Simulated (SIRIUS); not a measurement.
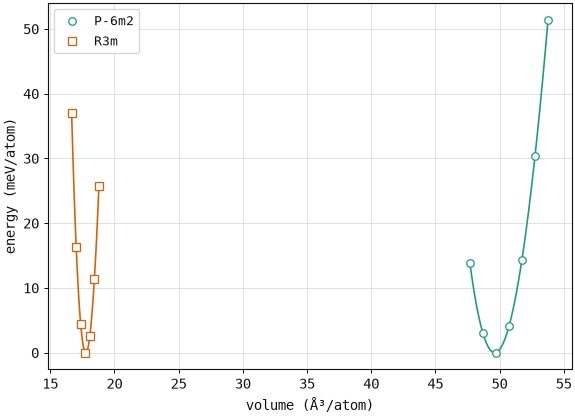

The plot gives the computed energy against volume, with one curve for each structure, for MoS₂. Each energy curve has its own zero, so the curves don't rank the structures.

Method: all-electron LAPW DFT, no spin polarisation; energies at scaled volumes of the given cell, shape and fractions fixed, counted from the fit's minimum, third-order Birch-Murnaghan fit (SIRIUS 7.12.0). Level: PBEsol.

- occupations: Fermi–Dirac
- smearing width: 0.05 eV
- potentials: all electron FP LAPW

Settings that differ: P-6m2: k mesh 10×10×2; R3m: k mesh 10×10×10.

The numbers behind the figure:

P-6m2:
```tsv
volume (Å³/atom)	energy (meV/atom)
47.69	13.86
48.71	3.02
49.72	0.02
50.73	4.11
51.75	14.39
52.76	30.45
53.78	51.45
```

R3m:
```tsv
volume (Å³/atom)	energy (meV/atom)
16.66	37.04
17.02	16.40
17.37	4.39
17.73	0.01
18.08	2.64
18.44	11.43
18.79	25.80
```

Keep in mind: the atomic fractions, and in a volume scan the shape, are frozen while scaling, which makes layered, chain and framework solids too stiff.

Cost: of two timed runs behind this (PBEsol equation of state; inputs of 3 atoms), the shorter needed 19 min of wall time and the longer 57 min, on 1 to 2 threads of Intel Xeon 6975P-C (Granite Rapids) or Intel Xeon at 2.5 GHz (Skylake/Cascade Lake). The hosts were shared with other jobs.
